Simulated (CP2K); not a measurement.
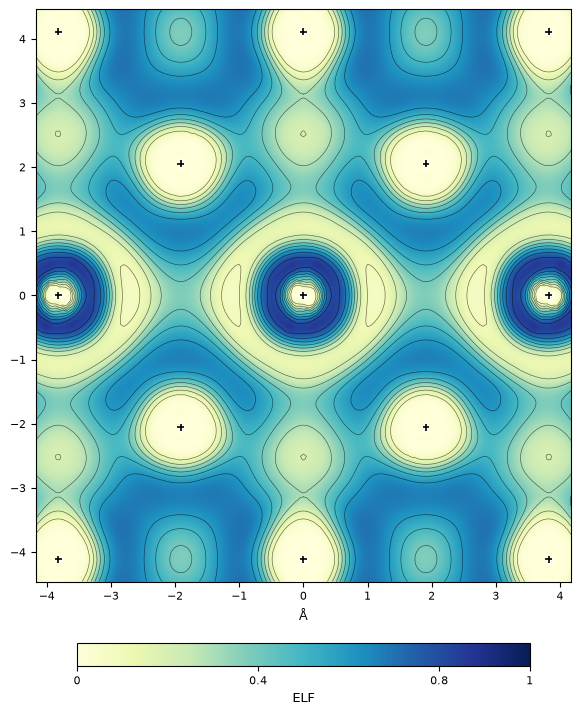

The electron localisation function on a plane through atoms (crosses mark nuclei in the plane).

Level of theory: CP2K, Kohn-Sham DFT of a periodic cell, PBE, GTH-PBE with UZH-TZVP basis.

Candidates:
A. CuI, a = 4.31 Å, b = 4.31 Å, c = 7.09 Å, α = 90.00°, β = 90.00°, γ = 120.00°. Space group P1; changed on purpose from its base cell (atoms moved at random by about 0.05 A); not relaxed (largest force 0.5 eV/Å).
B. CaHBr, a = 3.86 Å, b = 3.86 Å, c = 7.91 Å, α = 90.00°, β = 90.00°, γ = 90.00°. Space group P1; changed on purpose from its base cell (atoms moved at random by about 0.05 A); not relaxed (largest force 1.5 eV/Å).
C. TiAl3, a = 3.82 Å, b = 3.82 Å, c = 8.22 Å, α = 90.00°, β = 90.00°, γ = 90.00°. Space group I4/mmm; a structure from a database of computed crystals, not necessarily the ambient phase; changed on purpose from its base cell (strain = -0.04); computed pressure about 7 GPa in this cell.

> Which candidate gave the map?

Candidate C: TiAl3 on the (010) plane of the conventional cell, which holds Ti and Al. Ti–Al (2.81 Å): the ELF is about 0.40 at the midpoint. Al–Al (2.81 Å): the ELF peaks at about 0.65 between the atoms.

Wall time of the runs: PBE single point (2 runs, 4 to 6 atoms), 17 to 48 s each on 3 MPI ranks of Intel Xeon 6975P-C (Granite Rapids); PBE relaxation (4 atoms), 5.3 min on one thread of Arm Neoverse V2. The times give a sense of scale, and aren't a controlled comparison. The hosts were shared, so the times are rough.
